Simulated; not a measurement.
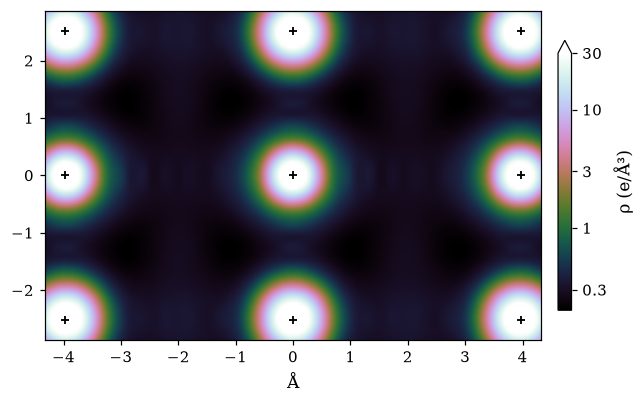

The valence electron density on a plane through atoms (crosses mark nuclei in the plane).

Level of theory: DFT r2SCAN, scalar-relativistic, plane waves, PAW.

Candidates:
A. Fe$_{3}$Co, a = 4.02 Å, b = 4.02 Å, c = 2.84 Å, α = 90.00°, β = 90.00°, γ = 90.00°. Space group P4/mmm; a cell that goes back to a database of computed crystals (as listed there, or changed since), not necessarily the ambient phase; spin-polarised.
B. Ni$_{2}$Ge, a = 3.98 Å, b = 3.98 Å, c = 5.04 Å, α = 90.00°, β = 90.00°, γ = 120.00°. Space group P6₃/mmc; a cell that goes back to a database of computed crystals (as listed there, or changed since), not necessarily the ambient phase; computed without spin polarisation.
C. TiAl, a = 5.49 Å, b = 5.49 Å, c = 5.49 Å, α = 109.47°, β = 109.47°, γ = 109.47°. Space group Pm-3m; a cell that goes back to a database of computed crystals (as listed there, or changed since), not necessarily the ambient phase; computed without spin polarisation.

### Which candidate gave the map?

Candidate B: Ni$_{2}$Ge on the (010) plane of the conventional cell, which holds Ni and Ge. Ni–Ge (2.52 Å): ρ at the midpoint is about 0.37 e/Å³, with its minimum of 0.32 e/Å³ about 1.4 Å from Ni.

Wall time of the runs, where recorded: r2SCAN single point (8 atoms), 69 s on 2 threads of Intel Xeon at 2.5 GHz (Skylake/Cascade Lake); r2SCAN cell relaxation (6 atoms), 3.4 min on one thread of Intel Xeon Platinum 8259CL (Skylake/Cascade Lake). The times give a sense of scale, and aren't a controlled comparison. The hosts were shared, so the times are rough. The program was a development build.
